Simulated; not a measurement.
The calculation's input:

```
crystal:
  lattice:
    - [3.7703031427, 0.0, 0.0]
    - [-1.8851515714, 3.2651783016, 0.0]
    - [0.0, 0.0, 35.5902716592]
  atoms:
    - { symbol: Se, position: [0.3333333333, 0.6666666667, 0.432460585] }
    - { symbol: Ga, position: [0.6666666667, 0.3333333333, 0.465658908] }
    - { symbol: Ga, position: [0.6666666667, 0.3333333333, 0.5343706262] }
    - { symbol: Se, position: [0.3333333333, 0.6666666667, 0.5675681421] }
  periodic: [true, true, false]
basis:
  ecutwfc: 500
kpoints:
  mp_grid: { grid: [9, 9, 1] }
  band_path:
    path:
      - [0, 0, 0]
      - [0.5, 0, 0]
      - [0.3333333333333, 0.3333333333333, 0]
      - [0, 0, 0]
    npoints: 8
hamiltonian:
  xc: r2scan
scf:
  occupations: { method: gaussian, width: 0.02 }
output:
  forces: true
  stress: true
  eigenvalues: true
  populations: true
  write_density: true
  write_potential: true
  elf: true
  volumetric_format: npy
```

Run with:

```sh
dft run input.yaml --threads 2 --pin off --max-ram 6144MiB --backend cpu --events-out ev --progress --plain --runs-dir out
```

Level of theory: DFT r2SCAN, scalar-relativistic, plane waves, PAW.

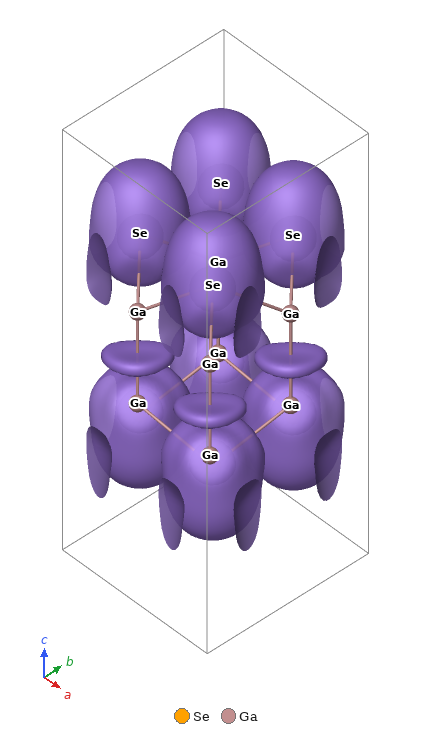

GaSe (slab). Isosurface of the electron localisation function at 0.65 (purple), seen at an oblique angle. Only the valence region is drawn (cores and ρ < 0.01 e/Å³ removed). Sticks mark near contacts.

### What do the ELF domains correspond to?

The ELF exceeds this value in one region between bonded Ga–Ga atoms (shared pairs) and two regions on Se in which the atom's valence shell and bonds are merged, counted in one cell of 4 atoms. Counts are for one cell; the picture repeats the cell along the surface.

Values along the shortest contacts:
Ga–Ga (2.45 Å): the ELF peaks at about 0.75 between the atoms. Ga–Se (2.48 Å): the ELF is about 0.70 at the midpoint.

### Metal or insulator at this level of theory?

It is gapped, with a Kohn–Sham gap of 2.6 eV on the k-point mesh, an upper bound to the gap of this method.

Run time: the r2SCAN single point behind this (4 atoms in its input) took 43 s of wall time on 2 threads (processor not recorded). The program was a development build.
